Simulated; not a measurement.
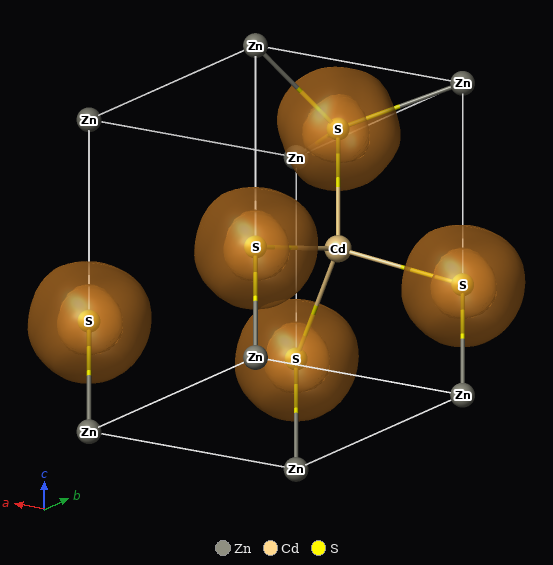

The picture shows: ZnCdS₂. Isosurface of the ELF at 0.75 (orange), seen at an oblique angle. Core shells and regions of very low density are left out. Sticks mark near contacts.

Space group P3m1; a cell that goes back to a database of computed crystals (as listed there, or changed since), not necessarily the ambient phase.

Method: DFT LDA, scalar-relativistic, plane waves, PAW.

In a PAW calculation such maps are meaningful between the atoms, not at the nuclei.

Q: Describe the localisation domains.

A: At this value the surface marks out two regions wrapped around S (the valence shell of each), counted in one cell of 4 atoms. Regions shared between cells count once.

Values along some short contacts:
Zn–S (2.29 Å): the ELF peaks at about 0.90 in the valence shell of S, 0.8 Å from its nucleus, and is about 0.55 at the midpoint. Cd–S (2.45 Å): the ELF peaks at about 0.90 in the valence shell of S, 0.8 Å from its nucleus, and is about 0.35 at the midpoint.

Cost: the LDA cell relaxation behind this (4 atoms in its input) took 14 s of wall time on 2 threads of Intel Xeon Platinum 8259CL (Skylake/Cascade Lake), with a peak memory of 0.47 GiB. The host was shared, and the program was a development build.
